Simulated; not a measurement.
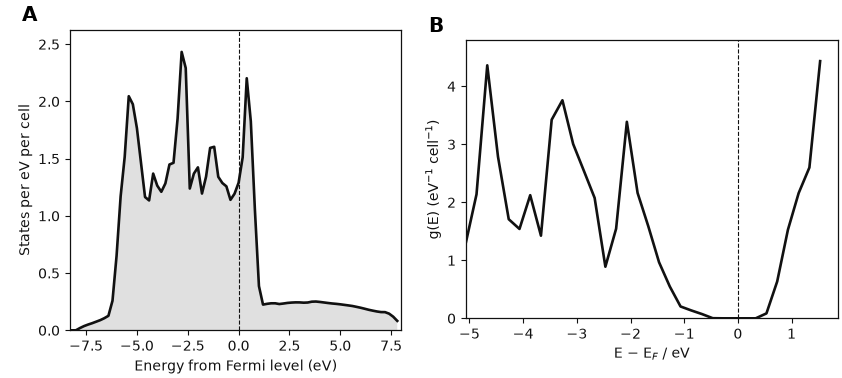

Two computed total densities of states (energies from the Fermi level, put mid-gap where there is a gap).

### Match each plot to its system.
1. Rh, space group Fm-3m, 1 atom in the cell; PBE, the program
2. WS2, space group R3m (No. 160), 3 atoms in the cell; PBE, the program

A is 1 (Rh: metal, 1 atom in the cell); B is 2 (WS2: gap 1.0 eV, 3 atoms in the cell).

Timing: of two timed runs behind this, the shorter took 4.9 s of wall time and the longer 52 s, on one thread of Intel Xeon Platinum 8375C (Ice Lake) or Intel Xeon Platinum 8488C (Sapphire Rapids). Shared hosts; development build.
